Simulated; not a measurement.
Sn9O16 (charge +2): single-point calculation

Sn9O16 (defect cell, 25 atoms in the cell, total charge +2), computed with DFT, PBE, dispersion d3bjatm, plane waves, PAW, no spin polarisation.

The structure derives from a Materials Project entry.

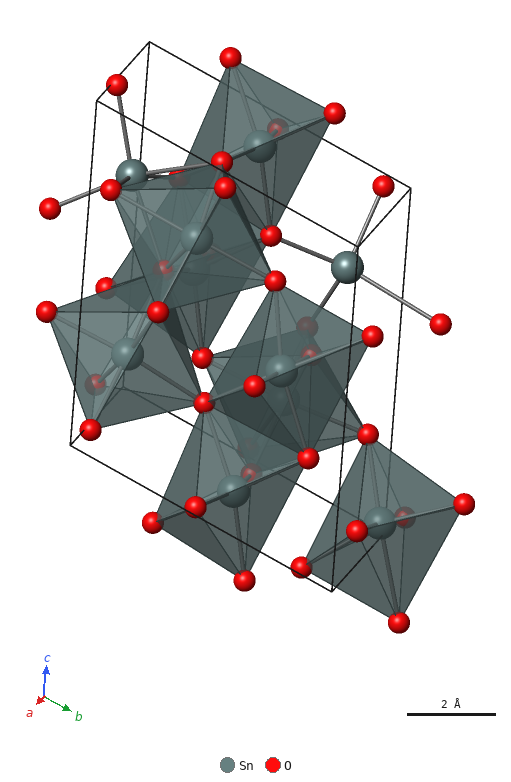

**Figure 1.** The structure as given in the input (polyhedral view of the cell of the calculation, seen slightly off an axis; polyhedra are completed across the faces of the cell). An atom can appear more than once, as a periodic image.

## The input
```yaml
crystal:
  lattice:
    - [-4.8271903445, -4.8271903445, 0.0]
    - [-4.8271903445, 4.8271903445, 0.0]
    - [4.8271903445, 0.0, -6.4763045098]
  atoms:
    - { symbol: Sn, position: [0.128225927, 0.6154383909, 0.2452707701] }
    - { symbol: Sn, position: [0.9026607619, 0.3883351975, 0.7490086835] }
    - { symbol: Sn, position: [0.6317322544, 0.1194744723, 0.2526886158] }
    - { symbol: Sn, position: [0.2777061018, 0.8385342666, 0.7490116378] }
    - { symbol: Sn, position: [0.7418689816, 0.7084862685, 0.4729028632] }
    - { symbol: Sn, position: [0.4978156616, 0.5226733109, 0.00336362] }
    - { symbol: Sn, position: [0.243253984, 0.2682496735, 0.4946480845] }
    - { symbol: Sn, position: [1.0178165999, 0.9842365833, 0.0251722427] }
    - { symbol: O, position: [0.1075224956, 0.9302848088, 0.2741219206] }
    - { symbol: O, position: [0.8929669116, 0.6865397424, 0.7489531338] }
    - { symbol: O, position: [0.5824396846, 0.4055613769, 0.2240159634] }
    - { symbol: O, position: [0.3301442059, 0.2061295617, 0.749103828] }
    - { symbol: O, position: [0.1636451619, 0.3129663506, 0.2444217743] }
    - { symbol: O, position: [0.8993323083, 0.0603032555, 0.7489841857] }
    - { symbol: O, position: [0.6680950816, 0.8177727256, 0.2534989609] }
    - { symbol: O, position: [0.4026160724, 0.5714648345, 0.7489950883] }
    - { symbol: O, position: [0.457880007, 0.7634651552, 0.4936265224] }
    - { symbol: O, position: [0.1968223704, 0.5307876122, 0.0052765429] }
    - { symbol: O, position: [0.9403990637, 0.2743808248, 0.4926707929] }
    - { symbol: O, position: [0.7133051633, 0.0195170064, 0.004441391] }
    - { symbol: O, position: [0.0249985363, 0.6633816435, 0.4576351061] }
    - { symbol: O, position: [0.7919368245, 0.4401592348, -0.0275955082] }
    - { symbol: O, position: [0.5684348553, 0.2166747355, 0.5257752246] }
    - { symbol: O, position: [0.3162502098, -0.0450894332, 0.040347864] }
    - { symbol: Sn, position: [0.5991929729, 1.0803409404, 0.748816612] }
  host:
    lattice:
      - [4.8271903445, 0.0, 0.0]
      - [0.0, 4.8271903445, 0.0]
      - [0.0, 0.0, 3.2381522549]
    atoms:
      - { symbol: Sn, position: [0.5, 0.5, 0.5] }
      - { symbol: Sn, position: [0.0, 0.0, 0.0] }
      - { symbol: O, position: [0.1934234769, 0.8065765231, 0.5] }
      - { symbol: O, position: [0.8065765231, 0.1934234769, 0.5] }
      - { symbol: O, position: [0.3065765231, 0.3065765231, 0.0] }
      - { symbol: O, position: [0.6934234769, 0.6934234769, 0.0] }
  symmetry: { detect: false }
total_charge: 2
basis:
  ecutwfc: 420
  xc_grid: 2
kpoints:
  mp_grid: { grid: [3, 3, 3], shift: [0.0, 0.0, 0.0] }
hamiltonian:
  xc: pbe
  dispersion: d3bjatm
scf:
  occupations: { method: gaussian, width: 0.01 }
output:
  forces: true
  eigenvalues: true
```

Machine: 4 threads of Arm Neoverse V2, 24 GiB of memory available, shared host.

Launched with:
```bash
dft run input.yaml --threads 4 --pin off --max-ram 10240MiB --backend cpu --events-out ev --progress --plain --runs-dir out
```

## The program's output
```
Engine: dft, aarch64-unknown-linux-gnu
Pseudopotentials: kind: paw
Pseudopotential: Sn, paw, valence charge 14, recommended cutoff 420 eV (normal), Sn.paw
Pseudopotential: O, paw, valence charge 6, recommended cutoff 420 eV (normal), O.paw
Functional definition: PBE
  parameter kappa = 0.804
  parameter beta = 0.06672455060314922
  exchange = pbe_x(kappa = kappa, mu = beta*pi^2/3)
  correlation = pbe_c(beta = beta)
Crystal: 25 atoms, lattice volume = 301.819 Å³
Basis set: ecut = 420 eV, 5921 PW (Γ), exchange–correlation on 96×96×108 points (8 copies of the dense FFT grid, shifted against one another)
Bands: 135, of which v1, the nominal top of the filled ones, is band 110 counted from 1 (109 counted from 0)
Symmetry: 1 space group operations
k-points: 14 of 27 (time reversal used)
Non-local potential: Sn, projectors of the file, l = 0: 2, l = 1: 2, l = 2: 2, l = 3: 2
Non-local potential: O, projectors of the file, l = 0: 2, l = 1: 2, l = 2: 1
PAW form: soft (Blöchl's): semilocal exchange-correlation on the pseudo side does not see the compensation charge
PAW one-centre angular grid: Sn, 590 points (default); XC on 64 Gauss nodes
PAW one-centre angular grid: O, 110 points (default); XC on 64 Gauss nodes
Initial density: superposition of atomic densities (neutral atoms scaled as one to the charged cell's electrons: chi_scale 0, normalization atom), corrected by the library's trained network
Initial wavefunctions: pseudopotential atomic-orbital guess
Functional: x = pbe(κ = 0.804, μ = 0.2195149727645171), c = pbe(β = 0.06672455060314922)
SCF iter   1: F=—  HF=-63321.067605 eV  |F-HF|=—  |Δ(HF+E_count)|=         —  Δρ=2.31e-2  dr2=1.18e0  ethr=1.77e-3  ⟨swp⟩=6.1  Hψ=7533  notcnv=0  defer=40
preconditioner: auto → Resta (q_TF=auto, 2.588 Å⁻¹)  ε∞=3.6  [insulator: Δε(μ)=0.590 eV  Ē_g=19.560 eV  σ=0.010 eV  W_gap=1.00  n_scr=84 (ndim 8)  ℏωp=31.7 eV  f_vac=0.031  D(μ)=0.00/eV (n_scr^D=0)  ε∞_Penn≈3.6]
SCF iter   2: F=—  HF=-63320.621246 eV  |F-HF|=—  |Δ(HF+E_count)|=   4.46e-1  Δρ=8.87e-3  dr2=2.01e-1  ethr=5.37e-4  ⟨swp⟩=3.0  Hψ=3828  notcnv=0  defer=246
SCF iter   3: F=—  HF=-63320.521833 eV  |F-HF|=—  |Δ(HF+E_count)|=   9.94e-2  Δρ=3.54e-3  dr2=4.04e-2  ethr=9.15e-5  ⟨swp⟩=2.3  Hψ=3278  notcnv=0  defer=134
automatic band count: iteration 3 solves 127 bands in place of 135: the levels show a gap, and the empty bands left out lie too high to hold charge; the band table lists the bands solved (type scf.n_extra_bands for more)
SCF iter   4: F=—  HF=-63320.509021 eV  |F-HF|=—  |Δ(HF+E_count)|=   1.28e-2  Δρ=1.52e-3  dr2=6.96e-3  ethr=1.83e-5  ⟨swp⟩=2.3  Hψ=2592  notcnv=0  defer=134
SCF iter   5: F=—  HF=-63320.507622 eV  |F-HF|=—  |Δ(HF+E_count)|=   1.40e-3  Δρ=5.28e-4  dr2=8.08e-4  ethr=3.16e-6  ⟨swp⟩=2.0  Hψ=2630  notcnv=0  defer=134
SCF iter   6: F=—  HF=-63320.507662 eV  |F-HF|=—  |Δ(HF+E_count)|=   4.00e-5  Δρ=2.13e-4  dr2=1.34e-4  ethr=3.67e-7  ⟨swp⟩=2.0  Hψ=2453  notcnv=0  defer=134
SCF iter   7: F=—  HF=-63320.507727 eV  |F-HF|=—  |Δ(HF+E_count)|=   6.43e-5  Δρ=1.44e-4  dr2=5.93e-5  ethr=6.11e-8  ⟨swp⟩=2.0  Hψ=2542  notcnv=0  defer=134
SCF iter   8: F=—  HF=-63320.507637 eV  |F-HF|=—  |Δ(HF+E_count)|=   8.93e-5  Δρ=2.84e-5  dr2=2.30e-6  ethr=2.70e-8  ⟨swp⟩=2.1  Hψ=2446  notcnv=0  defer=134
SCF iter   9: F=—  HF=-63320.507642 eV  |F-HF|=—  |Δ(HF+E_count)|=   4.41e-6  Δρ=1.60e-5  dr2=8.23e-7  ethr=1.04e-9  ⟨swp⟩=2.0  Hψ=2610  notcnv=0  defer=134
SCF iter  10: F=—  HF=-63320.507642 eV  |F-HF|=—  |Δ(HF+E_count)|=   1.42e-7  Δρ=1.17e-5  dr2=3.88e-7  ethr=3.74e-10  ⟨swp⟩=2.0  Hψ=2618  notcnv=0  defer=134
SCF iter  11: F=-63320.507642 eV  HF=-63320.507642 eV  |F-HF|=1.16e-8  |Δ(HF+E_count)|=   2.80e-8  Δρ=4.23e-6  dr2=5.78e-8  ethr=4.55e-11  ⟨swp⟩=10.3  Hψ=7384  notcnv=0
SCF 1 converged in 11 iterations: F = -63320.507642 eV  dr2 = 5.78e-8
  greatest PAW one-centre occupation: 0.996 electrons in one spin orbital (limit 2), on the Sn atom at site 4 (counted from 0), in its partial waves of l = 2
```

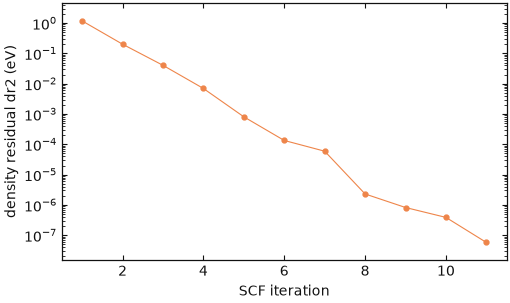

**Figure 2.** Convergence of the self-consistent field: density residual dr2 against the SCF iteration. The residual falls at every step.

```
SCF converged after 11 iterations
Free energy (F): -63320.507642 eV
Harris-Foulkes:  -63320.507642 eV  (|F-HF|=1.16e-8)
Internal energy: -63320.507642 eV  (E = F + TS)
E sigma→0 (E₀):  -63320.507642 eV
Fermi energy:    12.537926 eV
--- Per-component energies (eV) ---
  E_band       = -439.126853
  E_kinetic    = 4498.665888
  E_local      = -11898.690110  (includes V_loc(G=0)·N_el)
  E_nonlocal   = 500.982434
  E_hartree    = 6349.871755
  E_xc         = -4588.448195
  E_vxc        = -2333.599868  (∫ρ·V_xc dr)
  E_paw        = -39844.913320  (= ΣΔE_a)
  E_vpaw       = -3906.264724  (= ΣTr[D̂ρ^β])
  E_aug_tail   = 0.038790  (compensation charges beyond the density's cutoff)
  E_ewald      = -18332.435204
  E_disp       = -5.579680  (pairwise vdW)
  E_smearing   = -0.000000  (= −TS)
  E_closure    = 0.000000  (closes the sum)
  E_deformation_potential = 36.784810  (in the stress; not in F)
  Σ components = -63320.507642   (vs F -63320.507642, Δ=0.00e0)
--- Forces (eV/Å), atoms counted from 1 ---
  atom   1  Sn    -0.00430034     0.00179583     0.00212915
  atom   2  Sn     0.00645166    -0.00597594    -0.00426245
  atom   3  Sn    -0.00437309    -0.00237430     0.00028063
  atom   4  Sn    -0.01248871     0.00384591     0.00045303
  atom   5  Sn     0.00348624     0.00068385     0.01552512
  atom   6  Sn     0.00196218     0.00608201    -0.01085272
  atom   7  Sn    -0.00156388     0.00302011     0.00719483
  atom   8  Sn     0.00016127     0.00516366    -0.01026372
  atom   9  O      0.00317595    -0.00471296    -0.00420647
  atom  10  O      0.00920484     0.00201485    -0.00251757
  atom  11  O      0.01017368    -0.01257922     0.00467111
  atom  12  O      0.01260559    -0.00272687     0.00424835
  atom  13  O     -0.00160681     0.00370175     0.00263956
  atom  14  O     -0.00086407    -0.00473391     0.00201289
  atom  15  O     -0.00383617     0.00448849    -0.00791548
  atom  16  O     -0.00855710     0.01053234     0.00086837
  atom  17  O     -0.01047620     0.00702398    -0.00862789
  atom  18  O     -0.00733620    -0.01066416     0.00119207
  atom  19  O     -0.00697308    -0.00969696    -0.00117084
  atom  20  O      0.00562329    -0.00105700     0.00324213
  atom  21  O     -0.00403212     0.00220280    -0.00378771
  atom  22  O      0.00401923     0.00828911     0.00282102
  atom  23  O     -0.00034859     0.00778735     0.00415084
  atom  24  O     -0.00428417     0.00061849     0.00514900
  atom  25  Sn     0.01420360    -0.01270856    -0.00297314
  max |Σ_I F_I| component: 2.70e-5 eV/Å
--- Band table (eV; the first three rows and the last of 14) ---
  k-point 0: bands = ["-11.0882", "-10.8168", "-10.7986", "-10.7414", "-10.6425", "-10.5416", "-10.5220", "-10.4281", "-10.4105", "-10.3770", "-10.3399", "-10.2953", "-10.2643", "-10.2519", "-10.2086", "-10.1382", "-10.0599", "-10.0235", "-9.9907", "-9.9577", "-9.9299", "-9.9077", "-9.8772", "-9.8405", "-9.8370", "-9.8327", "-9.8063", "-9.7970", "-9.7905", "-9.7775", "-9.7676", "-9.7622", "-9.7419", "-9.7343", "-9.7267", "-9.7171", "-9.7092", "-9.6966", "-9.6835", "-9.6697", "-9.6544", "-9.5054", "-9.4969", "-9.3757", "-9.2610", "-8.8392", "-7.5481", "-7.2322", "-7.1498", "-7.1167", "-6.9610", "-6.9071", "-6.8393", "-6.8300", "-6.7032", "-6.6688", "-6.1933", "-6.1763", "-5.8106", "-5.6015", "-5.2820", "2.0664", "2.7671", "2.9354", "3.1160", "3.2133", "3.3573", "3.5169", "3.8719", "5.2498", "5.3346", "5.4642", "5.8133", "5.8511", "5.9539", "6.2145", "6.2783", "6.4226", "6.4926", "6.5881", "6.6877", "6.8141", "6.8805", "6.9764", "7.0566", "7.2874", "7.3036", "7.3413", "7.3953", "7.6037", "7.7882", "7.8420", "8.0786", "8.1117", "8.1454", "8.4291", "8.6546", "8.7212", "8.7475", "8.7905", "8.9097", "8.9320", "9.0555", "9.0863", "9.1366", "9.2164", "9.4327", "9.4954", "9.5177", "10.3985", "12.8923", "14.1776", "14.4373", "14.4868", "14.8678", "14.9206", "15.0890", "15.7044", "15.9001", "15.9444", "17.2920", "17.5373", "17.7670", "18.2104", "18.3763", "18.6346", "19.3645"]
  k-point 1: bands = ["-11.0425", "-10.8596", "-10.7695", "-10.7601", "-10.6559", "-10.5814", "-10.5516", "-10.5061", "-10.3949", "-10.3538", "-10.3199", "-10.2812", "-10.2577", "-10.2120", "-10.1742", "-10.1051", "-10.0529", "-10.0234", "-9.9944", "-9.9693", "-9.9360", "-9.9116", "-9.8863", "-9.8653", "-9.8371", "-9.8130", "-9.7973", "-9.7873", "-9.7830", "-9.7763", "-9.7745", "-9.7573", "-9.7427", "-9.7364", "-9.7245", "-9.7126", "-9.7101", "-9.7026", "-9.6923", "-9.6771", "-9.6186", "-9.5088", "-9.5003", "-9.3720", "-9.2605", "-8.6781", "-8.0462", "-7.5166", "-7.4252", "-6.9982", "-6.9300", "-6.7945", "-6.7180", "-6.6846", "-6.4871", "-6.3617", "-6.1341", "-5.9954", "-5.9322", "-5.6878", "-5.4546", "2.0199", "2.2435", "2.4745", "2.5396", "3.3060", "4.0998", "4.2512", "4.4028", "5.1005", "5.4385", "5.5313", "5.6905", "5.7975", "6.0813", "6.1715", "6.2921", "6.4023", "6.4503", "6.6420", "6.7377", "6.8434", "6.9503", "7.0591", "7.1474", "7.2370", "7.2554", "7.3908", "7.4664", "7.5711", "7.6274", "7.6899", "7.8160", "7.9619", "8.0645", "8.2122", "8.4610", "8.5646", "8.6662", "8.7888", "8.8503", "8.9740", "9.0094", "9.0800", "9.1618", "9.2637", "9.4527", "9.4892", "9.5127", "11.5235", "12.9107", "13.9007", "14.1173", "14.3234", "14.5123", "14.6030", "15.2993", "15.7704", "16.3968", "16.7852", "17.0425", "17.2762", "17.6301", "18.1485", "18.2748", "18.5660", "18.7291"]
  k-point 2: bands = ["-11.0444", "-10.8590", "-10.7974", "-10.7575", "-10.7237", "-10.6071", "-10.5283", "-10.4938", "-10.4040", "-10.3528", "-10.2968", "-10.2635", "-10.2365", "-10.1930", "-10.1475", "-10.1003", "-10.0344", "-10.0108", "-9.9923", "-9.9641", "-9.9316", "-9.9023", "-9.8775", "-9.8527", "-9.8379", "-9.8059", "-9.7992", "-9.7961", "-9.7851", "-9.7821", "-9.7673", "-9.7578", "-9.7470", "-9.7368", "-9.7270", "-9.7125", "-9.7080", "-9.6994", "-9.6898", "-9.6794", "-9.6219", "-9.5115", "-9.5023", "-9.3739", "-9.2612", "-8.6124", "-7.9596", "-7.6036", "-7.4632", "-7.1326", "-7.0889", "-6.9495", "-6.7823", "-6.7479", "-6.5689", "-6.4481", "-6.0098", "-5.8994", "-5.6737", "-5.6010", "-5.3520", "2.4128", "2.6225", "2.8297", "2.9506", "3.3162", "3.4178", "3.8596", "4.1118", "5.0017", "5.1109", "5.2848", "5.5368", "5.7402", "5.8454", "5.9230", "6.0320", "6.1703", "6.3126", "6.4797", "6.5580", "6.7121", "6.8648", "6.9401", "7.1205", "7.2001", "7.3018", "7.5334", "7.6051", "7.8084", "8.0246", "8.1187", "8.2152", "8.3163", "8.3614", "8.5059", "8.5309", "8.5821", "8.6335", "8.7576", "8.7852", "8.8990", "8.9384", "8.9882", "9.1877", "9.3028", "9.4035", "9.4702", "9.5168", "11.6678", "13.1043", "13.9440", "14.3018", "14.6278", "14.8197", "15.0098", "15.1850", "15.5247", "15.9998", "16.5242", "17.2887", "17.5189", "17.6898", "17.7924", "18.4092", "18.6017", "18.7718"]
  k-point 13: bands = ["-11.0199", "-10.9005", "-10.8290", "-10.7633", "-10.7090", "-10.6868", "-10.5941", "-10.4406", "-10.4154", "-10.3740", "-10.2742", "-10.2318", "-10.1942", "-10.1475", "-10.0940", "-10.0645", "-10.0075", "-9.9800", "-9.9604", "-9.9475", "-9.9326", "-9.9103", "-9.8807", "-9.8565", "-9.8427", "-9.8190", "-9.7979", "-9.7889", "-9.7839", "-9.7702", "-9.7659", "-9.7568", "-9.7505", "-9.7347", "-9.7293", "-9.7116", "-9.7064", "-9.7013", "-9.6911", "-9.6760", "-9.6251", "-9.5177", "-9.5027", "-9.3657", "-9.2603", "-8.3590", "-8.1377", "-7.8715", "-7.6957", "-7.4464", "-7.2148", "-7.1333", "-6.9618", "-6.3720", "-6.3218", "-6.0243", "-5.9439", "-5.8167", "-5.6795", "-5.5474", "-5.4392", "2.5617", "2.7601", "2.9897", "3.0496", "3.3560", "3.6012", "3.7871", "4.1096", "4.6979", "4.7633", "5.0740", "5.1509", "5.3483", "5.4690", "5.8336", "5.9644", "6.1720", "6.2249", "6.3175", "6.4486", "6.7232", "6.8853", "7.0325", "7.2820", "7.4560", "7.5092", "7.7431", "7.8844", "7.9674", "8.0521", "8.1361", "8.2328", "8.3227", "8.4380", "8.4991", "8.5838", "8.6222", "8.7156", "8.7576", "8.8022", "8.8552", "8.9110", "9.0295", "9.1901", "9.2189", "9.3647", "9.4866", "9.5642", "12.2212", "13.4277", "13.7007", "14.1768", "14.3805", "14.6634", "15.2507", "15.3998", "15.8189", "16.1224", "16.5333", "17.2215", "17.3918", "17.6388", "17.7624", "18.0821", "18.1548", "18.5746"]
```

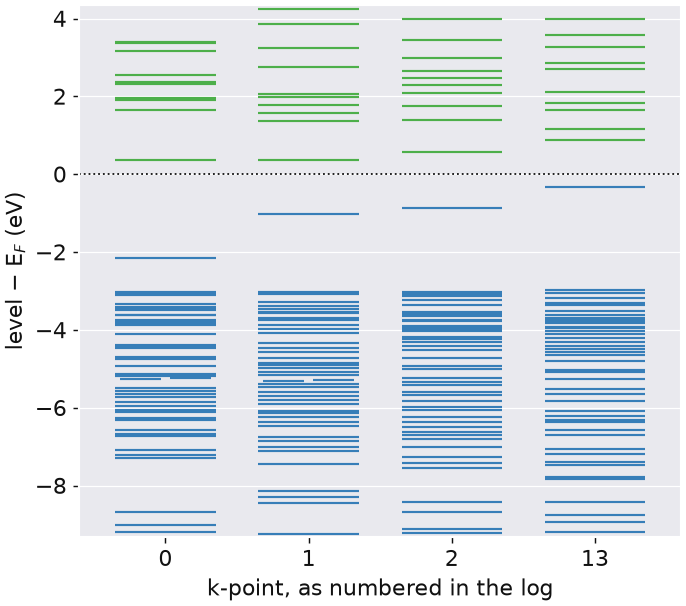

**Figure 3.** Kohn–Sham levels near the Fermi level (dotted) at the few k-points that the log prints; levels within 0.02 eV of each other stand side by side. Among these points the highest filled and lowest empty levels are 0.67 eV apart; the gap on the full mesh, 0.60 eV, has an edge at a point that isn't printed.

## Key numbers

- outcome: converged
- electrons treated: 220
- free energy: −63320.5076 eV
- Fermi energy: 12.538 eV
- gap on the k-point mesh: 0.60 eV
- largest force (length of the vector): 0.019 eV/Å
- wall time: 22 s (CPU time 87 s)
- peak memory: 1.2 GiB

## Notes

Settings noted for this run: hamiltonian.dispersion set to d3bjatm; crystal.symmetry set to {"detect": false}. The cell is charged and computed with a neutralising background, so its energy and pressure depend on the cell and aren't those of a real crystal.
